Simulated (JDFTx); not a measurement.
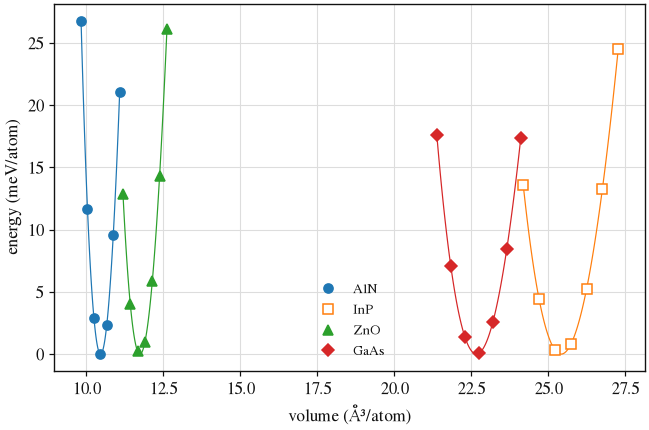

The picture above shows the energy against volume, with one curve for each compound, for AlN, GaAs, InP and ZnO (all in space group P6_3mc (No. 186)).

Calculation (JDFTx 1.7.0 (patched build)): plane-wave DFT, no spin polarisation; energies at scaled volumes of the given cell, shape and fractions fixed, counted from the fit's minimum, third-order Birch-Murnaghan fit. Level: PBEsol.

- occupations: Fermi–Dirac
- smearing width: 0.05 eV
- potentials: PseudoDojo SR PBEsol 0.4.1 standard

Settings that differ: AlN: density cutoff 9140 eV, wave cutoff 1140 eV, k mesh 10×10×6; InP: density cutoff 7620 eV, wave cutoff 952 eV, k mesh 7×7×4; ZnO: density cutoff 9140 eV, wave cutoff 1140 eV, k mesh 9×9×5; GaAs: density cutoff 9140 eV, wave cutoff 1140 eV, k mesh 8×8×4.

The numbers behind the figure:

AlN:
```json
{"volume (Å³/atom)": "9.82", "energy (meV/atom)": "26.79"}
{"volume (Å³/atom)": "10.03", "energy (meV/atom)": "11.64"}
{"volume (Å³/atom)": "10.24", "energy (meV/atom)": "2.91"}
{"volume (Å³/atom)": "10.45", "energy (meV/atom)": "0.00"}
{"volume (Å³/atom)": "10.66", "energy (meV/atom)": "2.37"}
{"volume (Å³/atom)": "10.87", "energy (meV/atom)": "9.53"}
{"volume (Å³/atom)": "11.08", "energy (meV/atom)": "21.02"}
```

InP:
```json
{"volume (Å³/atom)": "24.18", "energy (meV/atom)": "13.61"}
{"volume (Å³/atom)": "24.70", "energy (meV/atom)": "4.44"}
{"volume (Å³/atom)": "25.21", "energy (meV/atom)": "0.34"}
{"volume (Å³/atom)": "25.73", "energy (meV/atom)": "0.77"}
{"volume (Å³/atom)": "26.24", "energy (meV/atom)": "5.23"}
{"volume (Å³/atom)": "26.76", "energy (meV/atom)": "13.28"}
{"volume (Å³/atom)": "27.27", "energy (meV/atom)": "24.52"}
```

ZnO:
```json
{"volume (Å³/atom)": "11.19", "energy (meV/atom)": "12.86"}
{"volume (Å³/atom)": "11.42", "energy (meV/atom)": "4.00"}
{"volume (Å³/atom)": "11.66", "energy (meV/atom)": "0.22"}
{"volume (Å³/atom)": "11.90", "energy (meV/atom)": "1.00"}
{"volume (Å³/atom)": "12.14", "energy (meV/atom)": "5.84"}
{"volume (Å³/atom)": "12.38", "energy (meV/atom)": "14.33"}
{"volume (Å³/atom)": "12.61", "energy (meV/atom)": "26.10"}
```

GaAs:
```json
{"volume (Å³/atom)": "21.38", "energy (meV/atom)": "17.63"}
{"volume (Å³/atom)": "21.83", "energy (meV/atom)": "7.09"}
{"volume (Å³/atom)": "22.29", "energy (meV/atom)": "1.40"}
{"volume (Å³/atom)": "22.74", "energy (meV/atom)": "0.05"}
{"volume (Å³/atom)": "23.20", "energy (meV/atom)": "2.55"}
{"volume (Å³/atom)": "23.65", "energy (meV/atom)": "8.47"}
{"volume (Å³/atom)": "24.11", "energy (meV/atom)": "17.38"}
```

Caveats: the atomic fractions, and in a volume scan the shape, are frozen while scaling, which makes layered, chain and framework solids too stiff.
